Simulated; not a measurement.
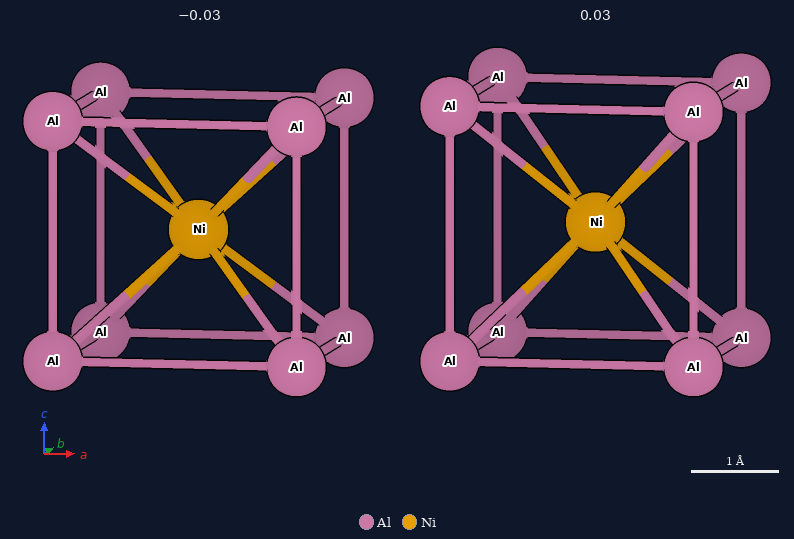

A crystal of AlNi (set up in P4/mmm), under strain along c alone (the other axes held, atoms fixed by symmetry), with energies (extrapolated to zero smearing) counted from the relaxed crystal, which is the row at zero. The picture shows the first and the last member. A ball-and-stick model of the cell of the calculation, seen slightly off an axis.

Computed with an electronic-structure code: DFT r2SCAN, scalar-relativistic, plane waves, PAW. Settings: plane-wave cutoff 500 eV; k-point mesh 18 × 18 × 18; occupations gaussian; smearing width 0.1 eV; no spin polarisation.

```csv
strain,energy (meV/atom),a (Å),c (Å)
−0.03,7.68,2.860,2.784
−0.02,3.16,2.860,2.813
−0.01,0.70,2.860,2.841
0.0,0.00,2.860,2.870
0.01,0.90,2.860,2.899
0.02,?,?,?
0.03,7.13,2.860,2.956
```

Question: Estimate the missing row from the others, and compare with the calculation.

Answer: A parabola through three neighbouring rows (0.0, 0.01, 0.03) gives, with Lagrange weights, (−0.3333)(0.00) + (1.0000)(0.90) + (0.3333)(7.13) = 3.28 meV/atom. The calculation gives 3.30 meV/atom (a = 2.860 Å, c = 2.927 Å). The estimate is 0.02 meV/atom too low. From the first member to the last: Ni–Ni 2.784 → 2.956 Å, Al–Al 2.784 → 2.956 Å, Al–Ni 2.455 → 2.505 Å.

The whole series:

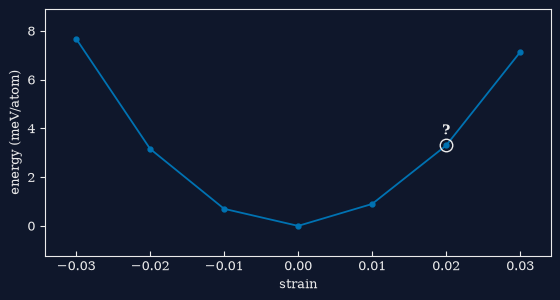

Timing: 7 of the runs behind this (r2SCAN single point; inputs of 2 atoms) needed 11 to 15 s of wall time each (median 14 s), on one thread of Intel Xeon 6975P-C (Granite Rapids). Launch command: `dft run input.yaml --threads 1 --pin off --max-ram 2560MiB --backend cpu --events-out ev --progress --plain --runs-dir out`. The hosts were shared, so the times are rough. The program was a development build.
